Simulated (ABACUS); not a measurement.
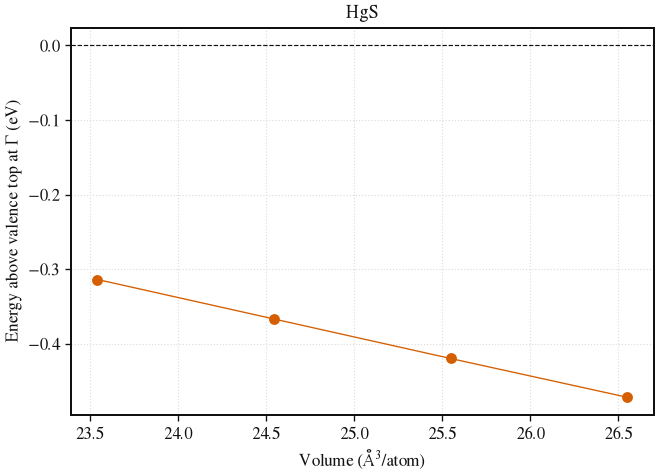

Lowest conduction level at Γ, counted from the valence-band top at Γ. A negative value at Γ means that the s-like level, then filled, lies under the p-like triplet: the bands are inverted and there is no gap.

System: zincblende HgS, space group F-43m, 2 atoms in the primitive cell. The cell is scaled uniformly. Level of theory: PBE, SG15 ONCV 1.2 PBE, TZDP LCAO (the cutoffs set its grid) basis, no spin polarisation, no spin-orbit coupling, 7×7×7 k mesh, Fermi-Dirac smearing of 0.05 eV; code ABACUS.

How does this level move from 23.54 Å³/atom to 26.55 Å³/atom?

Γ falls by 0.16 eV.

What is the deformation potential dE/d ln V?

A straight line against ln V has a slope of −1.3 eV at Γ.

The values:
| volume | Γ (eV) |
| --- | --- |
| 23.54 Å³/atom | −0.31 |
| 24.55 Å³/atom | −0.37 |
| 25.55 Å³/atom | −0.42 |
| 26.55 Å³/atom | −0.47 |

The atomic orbitals were generated for these runs and aren't a published set. The basis of atomic orbitals isn't converged, which shifts gaps and empty levels. Spin-orbit coupling is left out, which matters for Hg. The usual form of HgS is cinnabar. Whether the bands of zincblende HgS are inverted is disputed; GW and measurements point to a positive gap.

Run times: 4 timed runs behind this (PBE equation of state; inputs of 2 atoms) took 5.8 to 6.6 s of wall time each, on 4 MPI ranks of Intel Xeon 6975P-C (Granite Rapids). The hosts were shared with other jobs.
